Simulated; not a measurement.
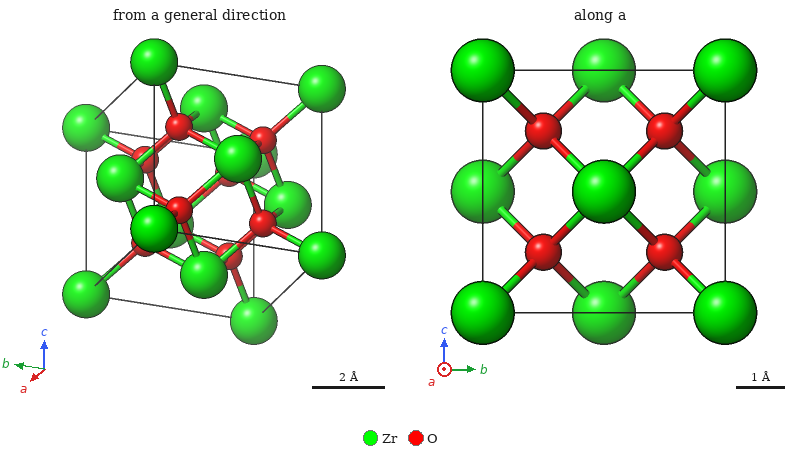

The figure gives a ball-and-stick picture of the atoms, viewed from a general direction and along the a axis. Thin lines show the conventional unit cell, with boundary atoms drawn in all their periodic places.

Cell dimensions are a = 5.09 Å, b = 5.09 Å, c = 5.09 Å, α = 90.00°, β = 90.00°, γ = 90.00°.

Find the formula by counting the atoms in the cell.

ZrO$_{2}$. The cell holds 4 Zr, 8 O, counting shared atoms by their share.

Identify the space group.

Fm-3m (No. 225), with Zr on 4a and O on 8c.

Which atoms are bonded to O?

Four Zr in a tetrahedral arrangement at about 2.2 Å.

What extended units do the bonds make?

The bonds build a three-dimensional framework.

Source of the structure: a structure as deposited in the Crystallography Open Database. Earlier steps of the study may have refined or changed the cell and positions. It went into a calculation with the program.

At this level of theory the cell isn't at rest (stretched, at -9 GPa), so its distances can differ from those at equilibrium, the more so the softer the solid.

Cost: the run behind this (3 atoms in its input) took 4.6 s on one thread of Intel Xeon at 2.5 GHz (Skylake/Cascade Lake), with a peak memory of 0.33 GiB. The host was shared with other jobs. The program was a development build.
